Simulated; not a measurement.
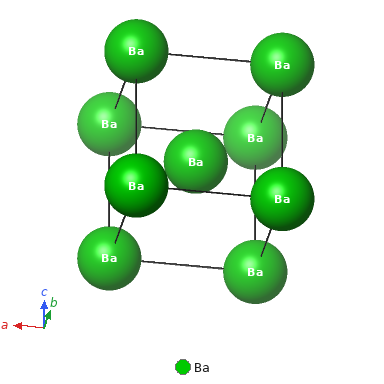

An orthographic spheres-only view of the structure, from a general direction. The wireframe shows the conventional unit cell.

Ba, space group I4/mmm (No. 139), a = 4.60 Å, b = 4.60 Å, c = 4.80 Å, α = 90.00°, β = 90.00°, γ = 90.00°.

Computational set-up: DFT PBEsol, scalar-relativistic, plane waves, PAW, a cutoff energy of 420 eV, k-points about 0.14 Å⁻¹ apart, Gaussian smearing of 0.15 eV, no spin polarisation.

### What is the electronic character?

No gap: in this calculation bands cross the Fermi level.

### Under what pressure is the structure?

The computed pressure is 1.5 GPa (compressed: it would expand).

The starting point was a measured structure from the Crystallography Open Database. The cell was then strained or its atoms displaced on purpose. It was the input of a calculation with the program.

The PBEsol single point behind this took 9.9 s on one thread of Arm Neoverse V1, with a peak memory of 0.4 GiB. The host was shared, and the program was a development build.
